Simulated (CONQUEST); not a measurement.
## A series of single points on AlGaP2

System: AlGaP2 (P-4m2, 4 atoms in the cell).
Method: Kohn-Sham DFT of a periodic cell, PBE, PseudoDojo NC PBE, no spin polarisation (CONQUEST 1.3).

The 7 runs differ only in the geometry, by an even scaling of the cell at fixed fractional positions. The structure derives from a Materials Project entry.

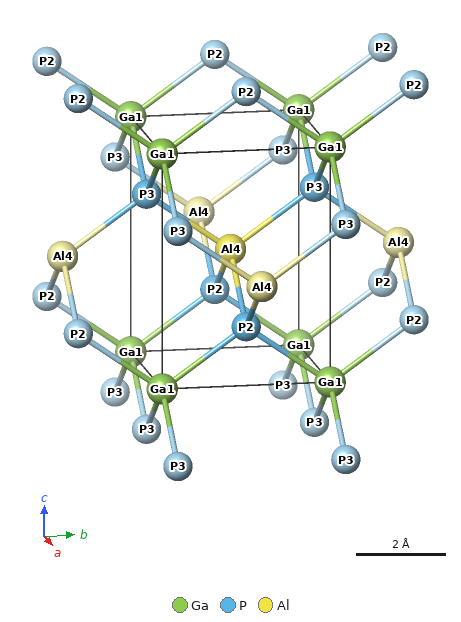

Figure 1. The structure of run 4 (ball-and-stick view of the cell of the calculation, seen slightly off an axis; neighbours outside the cell are drawn fainter; atoms are numbered from 1 in the order of the input).

## Input of run 4
```
IO.Title AlGaP2
IO.Coordinates coords.dat
IO.FractionalAtomicCoords T
IO.Iprint 2
IO.Iprint_init 1
General.NumberOfSpecies 3
General.PseudopotentialType hamann
AtomMove.TypeOfRun static
AtomMove.FullStress T
Grid.PointsAlongX 40
Grid.PointsAlongY 40
Grid.PointsAlongZ 60
DM.SolutionMethod diagon
Diag.MPMesh T
Diag.GammaCentred T
Diag.MPMeshX 7
Diag.MPMeshY 7
Diag.MPMeshZ 5
Diag.kT 0.00183747
minE.SCTolerance 1e-6
SC.MaxIters 100
IO.AtomChargeOutput T
%block ChemicalSpeciesLabel
1 69.720 Ga
2 30.970 P
3 26.980 Al
%endblock
```

Command:
```bash
Conquest
```

Lattice vectors (Å) and fractional positions of run 4:
```
   3.865492    0.000000    0.000000
   0.000000    3.865492    0.000000
   0.000000    0.000000    5.455608
Ga  0.000000  0.000000  0.000000
P   0.000000  0.500000  0.250391
P   0.500000  0.000000  0.749609
Al  0.500000  0.500000  0.500000
```

Run 3 has the same physical settings and fractional positions; its lattice vectors (Å) are:
```
   3.839549    0.000000    0.000000
   0.000000    3.839549    0.000000
   0.000000    0.000000    5.418992
```

## Results, with one run withheld

```tsv
run	volume per atom (Å³)	free energy per atom, from the lowest run given (meV)	pressure (GPa)	gap on the mesh (eV)
1	19.157	52.14	9.48	1.46
2	19.564	31.12	7.07	1.50
3	19.972	?	?	?
4	20.379	6.17	2.94	1.57
5	20.787	1.03	1.18	1.60
6	21.195	0.00	−0.37	1.63
7	21.602	2.87	−1.86	1.66
```

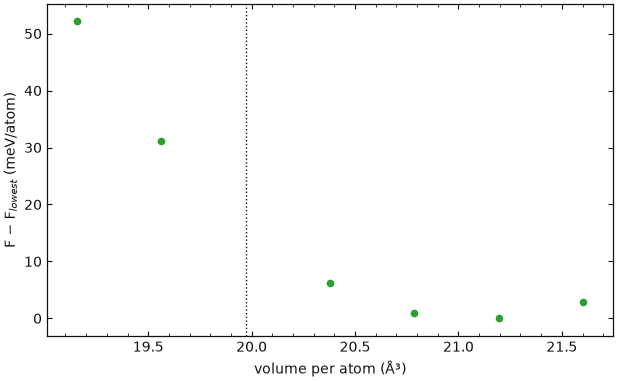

Figure 2. Free energy per atom of the runs given; the dotted line marks run 3.

Estimate the energy of run 3 from the others.

A cubic polynomial in V^(−2/3) (the Birch–Murnaghan form), fitted to the 6 runs given, misses them by at most 0.05 meV per atom. With x = V^(−2/3) − 0.13387 Å⁻², it reads F = 5.5011 + 3925.1 x + 6.9581e+05 x² + 2.1046e+06 x³ (meV per atom). At run 3 it gives 16.00 meV per atom, and the run itself gives 16.03. The slope of the fit gives a pressure −dF/dV of 4.87 GPa there, and the run prints 4.87 GPa. The fit has its minimum at 21.088 Å³ per atom, where V d²F/dV² gives 78.6 GPa. Cell shape and fractional positions are held, so this is the stiffness under even scaling; the relaxed bulk modulus wasn't computed. The gap on the mesh goes, without turning, from 1.46 eV in run 1 to 1.66 eV in run 7; run 3 has 1.54 eV. These are gaps of this functional on this mesh, which can miss the band edges; they aren't the measured gap.

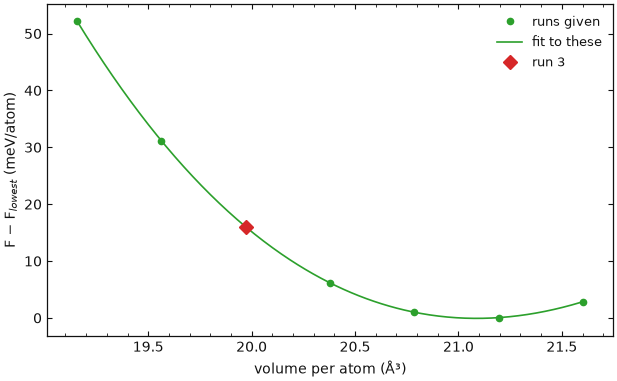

Figure 3. The fit and the withheld run.

## Some lines of the output (run 3)
```
[...]
    Job title: AlGaP2
      Using Fermi-Dirac smearing
          DFT Total Energy                 :       -92.663867638321506 Ha
          DFT Total Energy                 :       -92.687285452154526 Ha
          DFT Total Energy                 :       -92.687980417974231 Ha
          DFT Total Energy                 :       -92.688270045909022 Ha
          DFT Total Energy                 :       -92.688704553460923 Ha
          DFT Total Energy                 :       -92.688704684258298 Ha
          DFT Total Energy                 :       -92.688704687479955 Ha
      |* DFT total energy        =       -92.688704687479955 Ha
    force: Average pressure:      4.87305006 GPa
```

Notes: With a small basis of atomic orbitals these values can differ much from converged plane-wave results.

Timing: 7 timed runs behind this (PBE equation of state) took 41 to 47 s of wall time each (median 44 s), on one thread of AMD EPYC 9R45 (Zen 5). The hosts were shared, so the times are rough.
